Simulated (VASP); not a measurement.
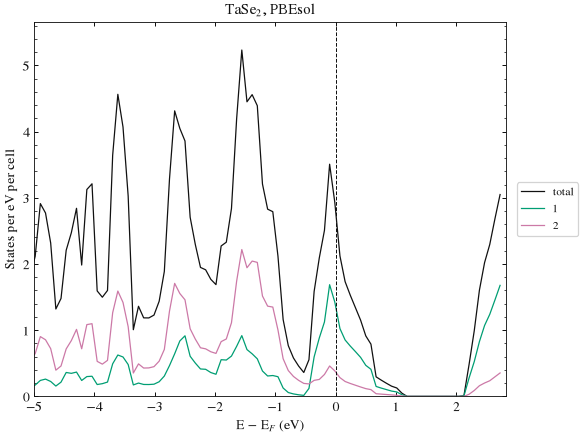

Density of states. Energies are counted from the Fermi level. The partial curves are projected inside the PAW spheres; the rest of the total lies in parts that aren't drawn and between the spheres.

The material is TaSe₂, space group R3m, 3 atoms in the primitive cell; a = 3.472 Å, c = 20.218 Å (hexagonal axes).

Method: PBEsol, VASP PAW PBE potentials, release 64 (Ta_pv, Se), no spin polarisation, no spin-orbit coupling, 9×9×9 k mesh in the self-consistent step, 520 eV cutoff, Gaussian smearing of 0.02 eV (VASP).

Q: The numbered curves are projections. Which is which? The candidates: Se p, Ta d.

A: 1 is Ta d; 2 is Se p.

Q: What is the density of states at the Fermi level?

A: It is a metal. The density of states is about 2.8 per eV and cell at the Fermi level (mean within 0.1 eV) and changes fast nearby: within 0.3 eV it runs from 1.4 to 3.5 per eV and cell.

The density of states was taken on a 14×14×14 mesh with the tetrahedron method. The PAW data sets were made with another functional. An odd number of electrons without spin polarisation forces a metal. Spin-orbit coupling is left out, which matters for Ta and Se. Most measured crystals of this composition in the Crystallography Open Database have another space group (No. 194).

The VASP run behind this (3 atoms in its input) took 17 min of wall time on one MPI rank of Intel Xeon Platinum 8488C (Sapphire Rapids). Launch command: `mpirun -np 1 vasp_std > vasp.out`. The host was shared with other jobs.
